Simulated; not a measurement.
System: SiGe, space group P6_3mc (No. 186).

The given structure:
```xyz
4
Lattice="3.9006 0.0000 0.0000 -1.9503 3.3780 0.0000 0.0000 0.0000 6.4434" Properties=species:S:1:pos:R:3 pbc="T T T"
Si    1.9503    1.1260    5.6350
Si    0.0000    2.2520    2.4133
Ge    1.9503    1.1260    3.2246
Ge    0.0000    2.2520    0.0029
```

Input of one of the runs behind the figure:
```
crystal:
  lattice:
    - [3.9005968893, 0.0, 0.0]
    - [-1.9502984447, 3.3780159961, 0.0]
    - [0.0, 0.0, 6.4433927696]
  atoms:
    - { symbol: Si, position: [0.6666666667, 0.3333333333, 0.8745463421] }
    - { symbol: Si, position: [0.3333333333, 0.6666666667, 0.3745463421] }
    - { symbol: Ge, position: [0.6666666667, 0.3333333333, 0.5004526579] }
    - { symbol: Ge, position: [0.3333333333, 0.6666666667, 0.0004526579] }
basis:
  ecutwfc: 420
kpoints:
  mp_grid: { grid: [12, 12, 6] }
hamiltonian:
  xc: pbesol
scf:
  occupations: { method: gaussian, width: 0.02 }
output:
  forces: true
  stress: true
  eigenvalues: true
```

Launched with:
```bash
dft run input.yaml --threads 1 --pin off --max-ram 2560MiB --backend cpu --events-out ev --progress --plain --runs-dir out
```

Method: energy, stress and cell of a relaxed crystal along a series of strains, atoms and what the cell freedom names relaxed within the symmetry; plane waves with PAW datasets, Γ-centred k mesh; energies extrapolated to zero smearing. Level: PBEsol, no spin polarisation.

| setting | value |
| --- | --- |
| wave cutoff | 420 eV |
| k mesh | 12×12×6 |
| occupations | Gaussian |
| smearing width | 0.02 eV |
| strain kind | biaxial in the ab plane |
| cell freedom | length and tilt of c free |

What does the calculation give for the energy change against strain? The strain takes the values −3, −2, −1, 0, 1, 2, 3 %.

The energy rises on both sides of the starting structure, which is therefore the lowest of these points. The energy change is 25.62 meV/atom at strain −3 % and 22.64 meV/atom at 3 %; the lowest computed point is at strain 0 % (0.00 meV/atom), and no other minimum shows.

```
strain (%)  energy change (meV/atom)
        -3                     25.62
        -2                     11.15
        -1                      2.72
         0                      0.00
         1                      2.65
         2                     10.33
         3                     22.64
```

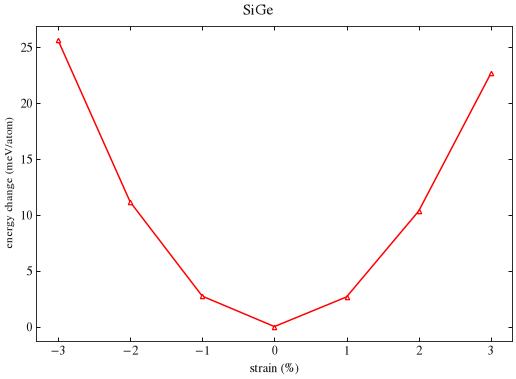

Limits of the calculation: a crossing between the sampled k points may be missed; the gap is small or closes, and spin-orbit coupling could change it; narrow smearing for a metal.

Wall-clock times with 4 atoms in the input: PBEsol single point, 4.5 s on one thread of AMD EPYC 9R45 (Zen 5); PBEsol cell relaxation (6 runs), 47 to 71 s each on one thread of AMD EPYC 7R43 (Zen 3). The times give a sense of scale, and aren't a controlled comparison. The hosts were shared, so the times are rough. The program was a development build.
